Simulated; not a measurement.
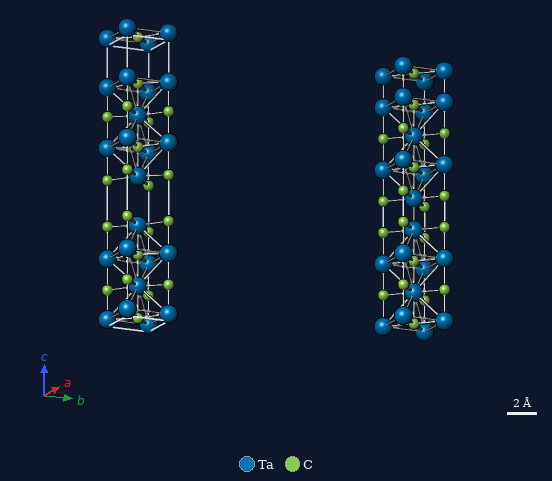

Two geometries of an interface cell of composition TaC, drawn at one scale. One is the start of a relaxation, the other its converged end. The picture is a ball-and-stick view of the cell of the calculation, seen from a free direction.

All numbers below come from DFT PBE, scalar-relativistic, plane waves, PAW. Set-up: plane-wave cutoff 420 eV; k-point mesh 10 × 10 × 2; occupations gaussian; smearing width 0.1 eV; no spin polarisation; cell relaxed at fixed a, b, alpha, beta, gamma; force threshold 0.02 eV/Å; at most 45 steps.

Which of the two is the end point?

Answer. The left one is the relaxed one. Case: antiphase boundary on (0 0 1), species swapped. The energy falls by 9.072 eV per cell of the calculation in 8 accepted moves (10 points after the start). The largest force component goes from 10 to 0.011 eV/Å. Pressure: 12.80 GPa at the start and −5.37 GPa at the end. The SCF was repeated twice at an unchanged geometry on a basis and grid sized afresh for the cell, which shifted the energy by 93.7 meV per cell of the calculation at most. The largest moves relative to the cell, 0.50 Å, are those of Ta atoms. Largest moves by element: Ta 0.50 Å, C 0.40 Å. The volume changes by +12.4 %, with a = b unchanged at 3.164 Å, c 17.901 → 20.113 Å (+12.4 %). Near-neighbour distances that change, for instance: Ta–Ta 2.238 → 3.523 Å, C–Ta 2.238 → 2.092 Å, Ta–Ta 3.164 → 3.093 Å, C–Ta 2.238 → 2.305 Å. Bonds break: Ta–Ta (2.24 → 3.52 Å). Among the angles between lasting bonds that change: Ta–C–Ta 180.0° → 174.5°, Ta–C–Ta 90.0° → 92.7°, Ta–C–Ta 90.0° → 87.3°.

Run time: the PBE cell relaxation behind this (16 atoms in its input) took 2.3 min of wall time on 2 threads of Intel Xeon 6975P-C (Granite Rapids), with a peak memory of 0.88 GiB. Launch command: `dft run input.yaml --threads 2 --pin off --max-ram 5120MiB --backend cpu --events-out ev --progress --plain --runs-dir out`. The host was shared, so the time is rough. The program was a development build.
